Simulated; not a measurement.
Zr7IrO16: geometry relaxation (part 1 of 2)

Zr7IrO16 (defect cell, 24 atoms in the cell), computed with DFT PBE, scalar-relativistic, plane waves, PAW, spin-polarised.

The structure derives from a Materials Project entry. It belongs to a series of runs on one base structure; here: Ir on a Zr site (a), charge +0, atoms relaxed at the host's cell, started again with a moment of 3 μB. Figures and captions count atoms from 1; the log counts them from 0 in places.

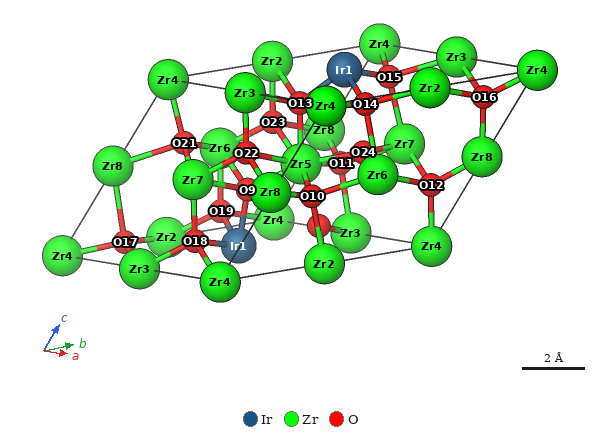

*The structure as given in the input (ball-and-stick view of the cell of the calculation, seen at an oblique angle; atoms are numbered from 1 in the order of the input).*

**Input**
```yaml
crystal:
  lattice:
    - [-5.1158283576, -5.1158283576, 0.0]
    - [-5.1158283576, 0.0, -5.1158283576]
    - [0.0, -5.1158283576, -5.1158283576]
  atoms:
    - { symbol: Ir, position: [0.470478674, 0.4745871965, 0.0274899188], spin: 3.0 }
    - { symbol: Zr, position: [0.9945199033, 0.5039704616, -0.0023054804] }
    - { symbol: Zr, position: [0.4997989884, 0.9986730986, -0.0023084662] }
    - { symbol: Zr, position: [1.0025033811, 1.0065342978, -0.0043913666] }
    - { symbol: Zr, position: [0.507168767, 0.5114542219, 0.4905916624] }
    - { symbol: Zr, position: [0.994644919, 0.5038916568, 0.5040459364] }
    - { symbol: Zr, position: [0.499714683, 0.9988848108, 0.5039607186] }
    - { symbol: Zr, position: [0.9931673005, 0.997404591, 0.5050726942] }
    - { symbol: O, position: [0.4021986375, 0.4063958658, 0.3500167733] }
    - { symbol: O, position: [0.8692672454, 0.3386065061, 0.3956843435] }
    - { symbol: O, position: [0.3344106036, 0.8735139507, 0.3955786151] }
    - { symbol: O, position: [0.8986853047, 0.9029080207, 0.3499002881] }
    - { symbol: O, position: [0.4027139719, 0.4068621238, 0.8409900334] }
    - { symbol: O, position: [0.8152644606, 0.378035, 0.9030227665] }
    - { symbol: O, position: [0.373833143, 0.8193066375, 0.9031696125] }
    - { symbol: O, position: [0.8982606126, 0.9025476703, 0.8491772271] }
    - { symbol: O, position: [0.1508943113, 0.1550570591, 0.0648856273] }
    - { symbol: O, position: [0.593068495, 0.1176132973, 0.1446829115] }
    - { symbol: O, position: [0.1133908006, 0.5972242724, 0.1447452495] }
    - { symbol: O, position: [0.6583000855, 0.6624194581, 0.1302178308] }
    - { symbol: O, position: [0.1504114343, 0.1545321562, 0.6286342429] }
    - { symbol: O, position: [0.5948491702, 0.1071244664, 0.649068745] }
    - { symbol: O, position: [0.1029500536, 0.5991238564, 0.6490488632] }
    - { symbol: O, position: [0.658722174, 0.6629702434, 0.5476914744] }
  host:
    lattice:
      - [0.0, 2.5579141788, 2.5579141788]
      - [2.5579141788, 0.0, 2.5579141788]
      - [2.5579141788, 2.5579141788, 0.0]
    atoms:
      - { symbol: Zr, position: [0.0, 0.0, 0.0] }
      - { symbol: O, position: [0.25, 0.25, 0.25] }
      - { symbol: O, position: [0.75, 0.75, 0.75] }
basis:
  ecutwfc: 420
  xc_grid: 2
kpoints:
  mp_grid: { grid: [2, 2, 2], shift: [0.0, 0.0, 0.0] }
hamiltonian:
  xc: pbe
scf:
  occupations: { method: gaussian, width: 0.01 }
output:
  forces: true
  stress: false
  eigenvalues: true
  populations: true
  charged_corrections:
    defect_position: [0.5, 0.5, 0.0]
    epsilon: [[48.3206, 0.0, 0.0], [0.0, 48.3206, 0.0], [0.0, 0.0, 48.3206]]
  write_density: true
  write_potential: true
  elf: true
  volumetric_format: npy
magnetization:
  spin_polarized: true
relax:
  adjacent_minimum: "off"
  f_tol: 0.025
  max_steps: 45
```

Hardware: 4 threads of Intel Xeon (Granite Rapids), 32 GiB of memory available, shared host.

Launch command:
```bash
dft run input.yaml --threads 4 --pin off --max-ram 10240MiB --backend cpu --events-out ev --progress --plain --runs-dir out
```

**The program's output**
```
Engine: dft, x86_64-unknown-linux-gnu
Pseudopotentials: kind: paw
Pseudopotential: Ir, paw, valence charge 17, recommended cutoff 420 eV (normal), Ir.paw
Pseudopotential: Zr, paw, valence charge 12, recommended cutoff 420 eV (normal), Zr.paw
Pseudopotential: O, paw, valence charge 6, recommended cutoff 420 eV (normal), O.paw
Functional definition: PBE
  parameter kappa = 0.804
  parameter beta = 0.06672455060314922
  exchange = pbe_x(kappa = kappa, mu = beta*pi^2/3)
  correlation = pbe_c(beta = beta)
Crystal: 24 atoms, lattice volume = 267.780 Å³
Basis set: ecut = 420 eV, 5209 PW (Γ), exchange–correlation on 100×100×100 points (8 copies of the dense FFT grid, shifted against one another)
Bands: 124, of which v1, the nominal top of the filled ones, is band 99 counted from 1 (98 counted from 0)
Symmetry: 1 space group operations
Space group: P1 (ITA 1), of the structure as read, at distance tolerance 6.4e-5 Å
Magnetic group: BNS 1.1 (UNI 1), of the structure as read, at distance tolerance 6.4e-5 Å
k-points: 8
Non-local potential: Ir, projectors of the file, l = 0: 3, l = 1: 2, l = 2: 2, l = 3: 1
Non-local potential: Zr, projectors of the file, l = 0: 3, l = 1: 2, l = 2: 2, l = 3: 2
Non-local potential: O, projectors of the file, l = 0: 2, l = 1: 2, l = 2: 1
PAW form: soft (Blöchl's): semilocal exchange-correlation on the pseudo side does not see the compensation charge
PAW one-centre angular grid: Ir, 590 points (default); XC on 64 Gauss nodes
PAW one-centre angular grid: Zr, 590 points (default); XC on 64 Gauss nodes
PAW one-centre angular grid: O, 110 points (default); XC on 64 Gauss nodes
Initial density: superposition of atomic densities (chi_scale 0.1, normalization cell, long waves kept (reshape's long-wave potential 0.07 eV rms))
Starting moments: Σ|m| = 3 μB on 1 of 24 sites
Initial wavefunctions: pseudopotential atomic-orbital guess
Functional: x = pbe(κ = 0.804, μ = 0.2195149727645171), c = pbe(β = 0.06672455060314922)
SCF iter   1: F=—  HF=-50333.644392 eV  |F-HF|=—  |Δ(HF+E_count)|=         —  Δρ=4.06e-2 (↑4.06e-2 ↓3.39e-2)  dr2=1.85e1  dr2_m=4.44e-1  M=1.923 μB ∫|m|=2.270 μB  β_m=0.30  ethr=3.10e-3  ⟨swp⟩=5.8  Hψ=6198  notcnv=0  defer=85
Mixer restart at iter 1: flushing history
preconditioner: auto → Resta (q_TF=auto, 2.592 Å⁻¹)  ε∞=6.5  [insulator: Δε(μ)=0.047 eV  Ē_g=11.170 eV  σ=0.010 eV  W_gap=0.53  n_scr=64 (ndim 8)  ℏωp=26.2 eV  f_vac=0.000  D(μ)=35.97/eV (n_scr^D=536)  ε∞_Penn≈6.5]
spin=Collinear: Resta preconditioning applied to the charge; magnetization (m = ρ↑ − ρ↓) channel mixes plain (no charge-response kernel on spin).
SCF iter   2: F=—  HF=-50331.981842 eV  |F-HF|=—  |Δ(HF+E_count)|=    1.66e0  Δρ=2.95e-2 (↑2.95e-2 ↓2.70e-2)  dr2=6.90e0  dr2_m=5.10e-1  M=1.275 μB ∫|m|=1.777 μB  β_m=0.53  ethr=3.10e-3  ⟨swp⟩=3.0  Hψ=3439  notcnv=0  defer=289
SCF iter   3: F=—  HF=-50332.377287 eV  |F-HF|=—  |Δ(HF+E_count)|=   3.95e-1  Δρ=1.14e-2 (↑9.99e-3 ↓1.14e-2)  dr2=8.33e-1  dr2_m=9.89e-2  M=1.000 μB ∫|m|=1.295 μB  β_m=0.62  ethr=3.10e-3  ⟨swp⟩=2.6  Hψ=3195  notcnv=0  defer=297
SCF iter   4: F=—  HF=-50332.682764 eV  |F-HF|=—  |Δ(HF+E_count)|=   3.05e-1  Δρ=4.06e-3 (↑4.06e-3 ↓4.02e-3)  dr2=1.05e-1  dr2_m=1.32e-2  M=1.000 μB ∫|m|=1.130 μB  β_m=0.68  ethr=4.23e-4  ⟨swp⟩=2.1  Hψ=3579  notcnv=0  defer=300
SCF iter   5: F=—  HF=-50332.709245 eV  |F-HF|=—  |Δ(HF+E_count)|=         —  Δρ=2.42e-3 (↑1.57e-3 ↓2.42e-3)  dr2=3.10e-2  dr2_m=3.45e-3  M=1.000 μB ∫|m|=1.087 μB  β_m=0.68  ethr=5.31e-5  ⟨swp⟩=2.0  Hψ=3053  notcnv=0  defer=300
Mixer restart at iter 5: flushing history
SCF iter   6: F=—  HF=-50332.716403 eV  |F-HF|=—  |Δ(HF+E_count)|=   7.16e-3  Δρ=1.30e-3 (↑1.30e-3 ↓1.08e-3)  dr2=1.29e-2  dr2_m=7.27e-4  M=1.000 μB ∫|m|=1.078 μB  β_m=0.72  ethr=1.57e-5  ⟨swp⟩=2.0  Hψ=3084  notcnv=0  defer=300
SCF iter   7: F=—  HF=-50332.719948 eV  |F-HF|=—  |Δ(HF+E_count)|=   3.55e-3  Δρ=8.49e-4 (↑7.08e-4 ↓8.49e-4)  dr2=6.05e-3  dr2_m=1.79e-4  M=1.000 μB ∫|m|=1.073 μB  β_m=0.73  ethr=6.56e-6  ⟨swp⟩=2.0  Hψ=3133  notcnv=0  defer=300
SCF iter   8: F=—  HF=-50332.722154 eV  |F-HF|=—  |Δ(HF+E_count)|=   2.21e-3  Δρ=1.86e-4 (↑1.73e-4 ↓1.86e-4)  dr2=3.53e-4  dr2_m=8.45e-6  M=1.000 μB ∫|m|=1.069 μB  β_m=0.82  ethr=3.07e-6  ⟨swp⟩=2.0  Hψ=3104  notcnv=0  defer=300
SCF iter   9: F=—  HF=-50332.722421 eV  |F-HF|=—  |Δ(HF+E_count)|=   2.67e-4  Δρ=1.39e-4 (↑1.11e-4 ↓1.39e-4)  dr2=1.42e-4  dr2_m=3.47e-6  M=1.000 μB ∫|m|=1.069 μB  β_m=0.74  ethr=1.79e-7  ⟨swp⟩=2.0  Hψ=3067  notcnv=0  defer=300
SCF iter  10: F=—  HF=-50332.722430 eV  |F-HF|=—  |Δ(HF+E_count)|=   9.33e-6  Δρ=3.69e-5 (↑3.69e-5 ↓2.06e-5)  dr2=5.40e-6  dr2_m=6.88e-7  M=1.000 μB ∫|m|=1.069 μB  β_m=0.82  ethr=7.23e-8  ⟨swp⟩=2.0  Hψ=3048  notcnv=0  defer=300
SCF iter  11: F=-50332.722437 eV  HF=-50332.722438 eV  |F-HF|=5.90e-7  |Δ(HF+E_count)|=   7.15e-6  Δρ=1.34e-5 (↑1.34e-5 ↓9.53e-6)  dr2=1.31e-6  dr2_m=5.82e-8  M=1.000 μB ∫|m|=1.070 μB  ethr=2.74e-9  ⟨swp⟩=14.8  Hψ=16002  notcnv=0
SCF 1 converged in 11 iterations: F = -50332.722437 eV  dr2 = 1.31e-6
  greatest PAW one-centre occupation: 1.000 electrons in one spin orbital (limit 2), on the Ir atom at site 0 (counted from 0), in its partial waves of l = 0
relax step   1: F+E_penalty+E_count = -50332.72243696 eV  Δ(F+E_penalty+E_count) = +0.000e0 eV  max|allowed force component| = 8.173e-3 eV/Å  Δτ_max = 0.0000 Å  (11 SCF iters, dr2 threshold 1.56e-5 eV, accepted)
Initial density: handed on by an earlier stage of this run
Starting moments: Σ|m| = 3 μB on 1 of 24 sites; this step starts from the density that it was given
Initial wavefunctions: those handed on with the density
iter 1 solved again at ethr=4.10e-10 eV; its pass at ethr=3.10e-3 eV (dr2=8.08e-7 eV) is discarded
SCF iter   1: F=—  HF=-50332.722437 eV  |F-HF|=—  |Δ(HF+E_count)|=         —  Δρ=1.12e-5 (↑1.12e-5 ↓9.62e-6)  dr2=8.09e-7  dr2_m=7.19e-8  M=1.000 μB ∫|m|=1.070 μB  β_m=0.65  ethr=4.10e-10  ⟨swp⟩=1.0  Hψ=4704  notcnv=0
preconditioner: auto → Resta (q_TF=auto, 2.592 Å⁻¹)  ε∞=4.5  [insulator: Δε(μ)=0.774 eV  Ē_g=15.993 eV  σ=0.010 eV  W_gap=1.00  n_scr=64 (ndim 8)  ℏωp=30.0 eV  f_vac=0.022  D(μ)=0.00/eV (n_scr^D=0)  ε∞_Penn≈4.5]
spin=Collinear: Resta preconditioning applied to the charge; magnetization (m = ρ↑ − ρ↓) channel mixes plain (no charge-response kernel on spin).
SCF iter   2: F=—  HF=-50332.722438 eV  |F-HF|=—  |Δ(HF+E_count)|=   3.22e-7  Δρ=6.61e-6 (↑6.61e-6 ↓6.14e-6)  dr2=3.40e-7  dr2_m=1.85e-8  M=1.000 μB ∫|m|=1.070 μB  β_m=0.42  ethr=4.10e-10  ⟨swp⟩=2.0  Hψ=3045  notcnv=0
SCF iter   3: F=—  HF=-50332.722438 eV  |F-HF|=—  |Δ(HF+E_count)|=   8.00e-9  Δρ=3.80e-6 (↑3.80e-6 ↓2.83e-6)  dr2=8.69e-8  dr2_m=1.36e-8  M=1.000 μB ∫|m|=1.070 μB  β_m=0.71  ethr=1.72e-10  ⟨swp⟩=2.0  Hψ=2822  notcnv=0
SCF iter   4: F=-50332.722438 eV  HF=-50332.722438 eV  |F-HF|=8.22e-10  |Δ(HF+E_count)|=   1.62e-7  Δρ=7.90e-7 (↑7.90e-7 ↓7.24e-7)  dr2=6.48e-9  dr2_m=3.71e-11  M=1.000 μB ∫|m|=1.070 μB  ethr=4.41e-11  ⟨swp⟩=6.6  Hψ=11852  notcnv=0
SCF 2 converged in 4 iterations: F = -50332.722438 eV  dr2 = 6.48e-9
relax step   2: F+E_penalty+E_count = -50332.72243782 eV  Δ(F+E_penalty+E_count) = -8.611e-7 eV  max|allowed force component| = 8.208e-3 eV/Å  Δτ_max = 0.0000 Å  (4 SCF iters, accepted)
```

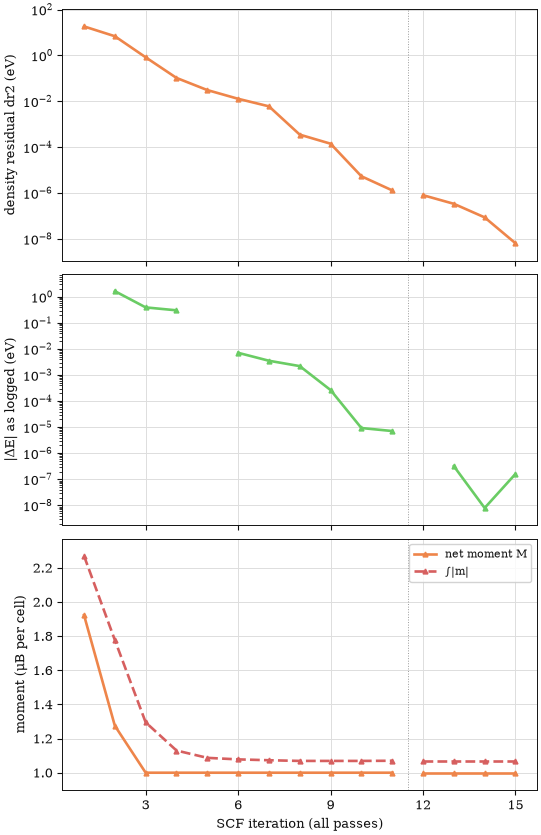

*Convergence of the self-consistent field: density residual dr2, size of the energy change and magnetic moment against the SCF iteration. The dotted lines part the SCF passes of the relaxation: geometry steps, rejected trials and re-solves on a re-selected basis.*

The passes take 11 and 4 iterations. The net moment goes from 1.9 to 1.0 μB per cell.

```
SCF converged after 4 iterations
Magnetization: 1.0000 μB (99.0000 up, 98.0000 down)
Absolute magnetization: 1.0729 μB (∫|ρ↑−ρ↓|, with the PAW one-centre terms)
Spin contamination: 0.0025 ħ² per cell (⟨S²⟩ above its minimum at these occupations)
Per-site moments (μB) at R_I (Å): [(0.46247599086419705, 0.8108479430412578), (0.001932018658098058, 0.8381810491877483), (0.001932569761453823, 0.8382823245969577), (0.0005142190143102297, 0.8665087633262708), (0.01579149290496966, 0.8561846904206057), (0.001874921583496732, 0.8382800708024217), (0.0018746541707184638, 0.8382094059309224), (0.00014805396625598542, 0.8318385131445051), (0.07890710775386241, 0.8117101556143407), (0.00026261498117508946, 0.8318385131445051), (0.00025938346700434147, 0.8319380905225798), (0.0015310048733954884, 0.8450998102609025), (0.07853167695878996, 0.8108479430412578), (0.014272382951391143, 0.84149554355452), (0.014297857122823663, 0.8413171179964335), (0.0015729987496826432, 0.8447291458383542), (0.001130119781253345, 0.8608600066703841), (-0.0029331143467328986, 0.8699024867254217), (-0.002938635660296133, 0.870180457213118), (0.014621761667019957, 0.8381810491877483), (0.0011143219330413995, 0.8611927936602175), (0.0014081176353402487, 0.8526743770120429), (0.0014055644858471156, 0.8527860864245592), (0.014091414599212967, 0.8382094059309224)]
Free energy (F): -50332.722438 eV
Harris-Foulkes:  -50332.722438 eV  (|F-HF|=8.22e-10)
Internal energy: -50332.722438 eV  (E = F + TS)
E sigma→0 (E₀):  -50332.722438 eV
Fermi energy:    13.410393 eV
--- Per-component energies (eV) ---
  E_band       = -720.157121
  E_kinetic    = 5787.908528
  E_local      = -10571.147959  (includes V_loc(G=0)·N_el)
  E_nonlocal   = 1370.982447
  E_hartree    = 3605.132123
  E_xc         = -2596.540649
  E_vxc        = -3164.561223  (∫ρ·V_xc dr)
  E_paw        = -32422.296022  (= ΣΔE_a)
  E_vpaw       = -1353.643500  (= ΣTr[D̂ρ^β])
  E_aug_tail   = 0.039902  (compensation charges beyond the density's cutoff)
  E_ewald      = -15506.800808
  E_smearing   = -0.000000  (= −TS)
  E_closure    = -0.000000  (closes the sum)
  Σ components = -50332.722438   (vs F -50332.722438, Δ=0.00e0)
--- Forces (eV/Å), atoms counted from 1 ---
  atom   1  Ir     0.00198394     0.00089341    -0.00271105
  atom   2  Zr    -0.00067217    -0.00068517     0.00585402
  atom   3  Zr    -0.00195030     0.00353227    -0.00031004
  atom   4  Zr     0.00159210     0.00149244    -0.00019442
  atom   5  Zr    -0.00046298    -0.00118058     0.00084257
  atom   6  Zr     0.00044079    -0.00237783     0.00092093
  atom   7  Zr    -0.00057114     0.00076798    -0.00160125
  atom   8  Zr     0.00345977    -0.00014982     0.00066578
  atom   9  O     -0.00249477     0.00462539     0.00480222
  atom  10  O     -0.00340740     0.00060773    -0.00198195
  atom  11  O     -0.00273099    -0.00278792     0.00022803
  atom  12  O     -0.00104538     0.00095503     0.00231974
  atom  13  O      0.00118987    -0.00460254    -0.00479354
  atom  14  O      0.00575033     0.00820839    -0.00741030
  atom  15  O     -0.00267244    -0.00282313     0.00504664
  atom  16  O     -0.00209421    -0.00388943    -0.00102506
  atom  17  O      0.00299861     0.00092757    -0.00222284
  atom  18  O      0.00116290    -0.00354520     0.00026473
  atom  19  O     -0.00217642    -0.00005582     0.00056938
  atom  20  O     -0.00130777     0.00167431    -0.00022478
  atom  21  O      0.00057825     0.00065984    -0.00173198
  atom  22  O     -0.00013143     0.00000031     0.00005579
  atom  23  O      0.00137419    -0.00112615     0.00174884
  atom  24  O      0.00121808    -0.00111580     0.00088747
  max |Σ_I F_I| component: 3.14e-5 eV/Å
--- Band table (eV; the first three rows and the last of 16) ---
  k-point 0 ↑: bands = ["-79.9186", "-37.0249", "-36.8283", "-36.6248", "-36.2535", "-36.0534", "-36.0351", "-36.0341", "-36.0186", "-35.9441", "-35.8695", "-14.7637", "-14.7299", "-14.6484", "-14.6342", "-14.5276", "-14.4896", "-14.4512", "-14.2021", "-14.1662", "-14.1531", "-14.1185", "-14.0663", "-14.0595", "-14.0352", "-14.0296", "-14.0289", "-14.0171", "-14.0020", "-13.9609", "-13.9547", "-13.8924", "-6.4568", "-5.5559", "-5.4736", "-5.4629", "-5.4008", "-5.1985", "-5.0209", "-4.9103", "-4.6300", "-4.5059", "-4.2892", "-4.2811", "-4.2115", "-4.1525", "-4.1490", "-4.1432", "5.7593", "5.9842", "6.1331", "6.3637", "6.3865", "6.4104", "6.9468", "7.1439", "7.3152", "7.4268", "7.4834", "7.5083", "7.5380", "7.6525", "7.8901", "8.3508", "8.4091", "8.5340", "8.6754", "8.7651", "8.7686", "8.8430", "8.9588", "9.0056", "9.0623", "9.2642", "9.2650", "9.5227", "9.5820", "9.6067", "9.8070", "9.8241", "10.0078", "10.0157", "10.1266", "10.1722", "10.2544", "10.3151", "10.4063", "10.5161", "10.5906", "10.6229", "10.6382", "10.6794", "10.7734", "11.0482", "11.3175", "11.3350", "12.1941", "12.3896", "12.9174", "14.7862", "14.9214", "15.5591", "15.7540", "15.8004", "15.9434", "16.1065", "16.2607", "16.3026", "16.3777", "16.4509", "16.5703", "16.6135", "16.7130", "16.8476", "17.0046", "17.5341", "17.6327", "17.8134", "17.8700", "17.9432", "18.0964", "18.1140", "18.2073", "18.7131"]
```

Timing: the PBE relaxation behind this (24 atoms in its input) took 13 s (wall time) on 4 threads of Intel Xeon 6975P-C (Granite Rapids). The machine was shared with other jobs. The program was a development build.
